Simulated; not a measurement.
# Si₁₆C (cell with a defect): what the fields show

```cif
data_structure
_symmetry_space_group_name_H-M 'P 1'
_symmetry_Int_Tables_number 1
_cell_length_a 7.7353
_cell_length_b 7.7353
_cell_length_c 7.7353
_cell_angle_alpha 60.000
_cell_angle_beta 60.000
_cell_angle_gamma 60.000
_cell_volume 327.28
loop_
_atom_site_label
_atom_site_type_symbol
_atom_site_fract_x
_atom_site_fract_y
_atom_site_fract_z
_atom_site_occupancy
Si1 Si 0.14436 0.10900 0.14839 1
Si2 Si 0.14443 0.59508 0.14869 1
Si3 Si 0.66721 0.10167 0.12733 1
Si4 Si 0.63555 0.61084 0.14075 1
Si5 Si 0.11997 0.09970 0.67852 1
Si6 Si 0.14110 0.60889 0.63915 1
Si7 Si 0.61849 0.09950 0.61856 1
Si8 Si 0.61831 0.66163 0.61851 1
Si9 Si 0.26203 0.73488 0.26538 1
Si10 Si 0.27244 0.22075 0.28279 1
Si11 Si 0.77114 0.73387 0.25589 1
Si12 Si 0.77104 0.23711 0.25591 1
Si13 Si 0.25498 0.73265 0.77512 1
Si14 Si 0.25513 0.23531 0.77479 1
Si15 Si 0.76750 0.73129 0.76782 1
Si16 Si 0.68940 0.31395 0.68079 1
C1 C 0.84069 0.15301 0.85151 1
```

The calculation used DFT PBE, scalar-relativistic, plane waves, PAW.

In a PAW calculation such maps are meaningful between the atoms, not at the nuclei.

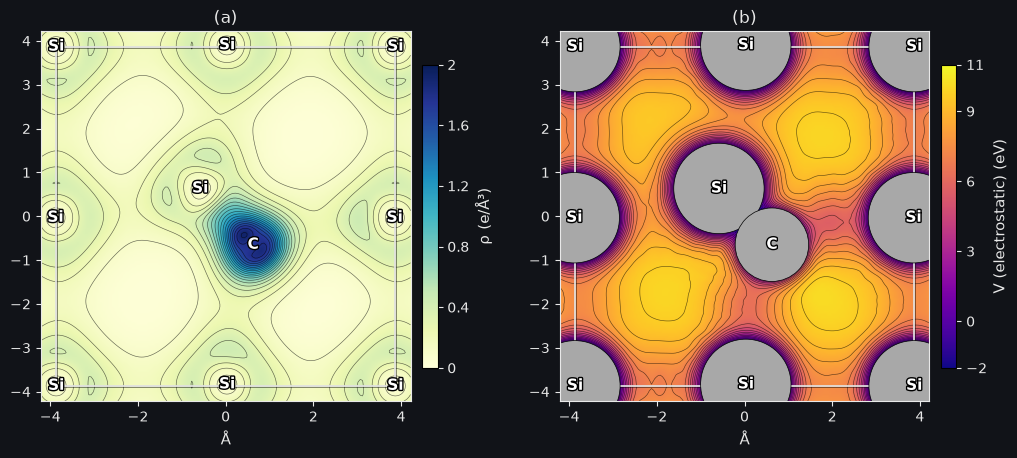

Figure 1. (a) valence pseudo-density; (b) electrostatic potential energy of an electron on the (011) plane of the calculation cell. Grey discs cover the atomic cores in the potential map.

Interpret the plot.

Answer.
- The plane passes through Si and C nuclei.
- Si–C (1.76 Å): ρ is about 1 e/Å³ halfway.
- Between the atoms the lowest density in this plane is 0.02 e/Å³.
- Outside the cores the potential energy rises away from the atoms and is highest about 1.7 Å from the nearest atoms; its zero is arbitrary.

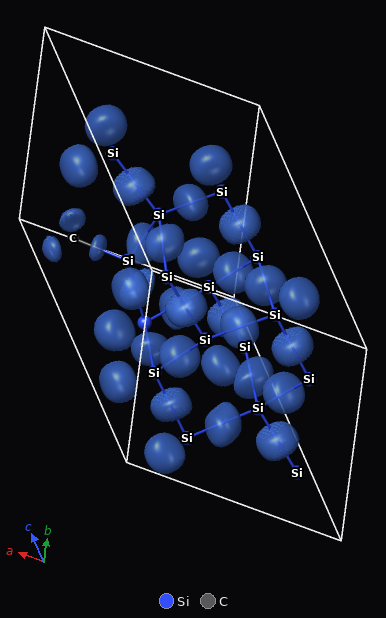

Figure 2. Isosurface of the ELF at 0.85 (blue), seen at an oblique angle. Core shells and regions of very low density are left out. Sticks mark near contacts.

What do the ELF domains correspond to?

Answer. The surface consists of three regions between bonded C–Si atoms (shared pairs) and 30 regions between bonded Si–Si atoms (shared pairs), counted in one cell of 17 atoms. Regions shared between cells count once.


Si–C (1.76 Å): the ELF peaks at about 0.90 between the atoms (a covalent bond). Si–Si (2.29 Å): the ELF peaks at about 0.95 between the atoms; localised, covalent bonding.

Timing: a run of the PBE relaxation behind this (17 atoms in its input) took 93 s (wall time) on 2 threads of Intel Xeon at 2.7 GHz, with a peak memory of 0.68 GiB. Launch command: `dft run input.yaml --threads 2 --pin off --max-ram 5120MiB --backend cpu --events-out ev --progress --plain --runs-dir out`. The host was shared, and the program was a development build.
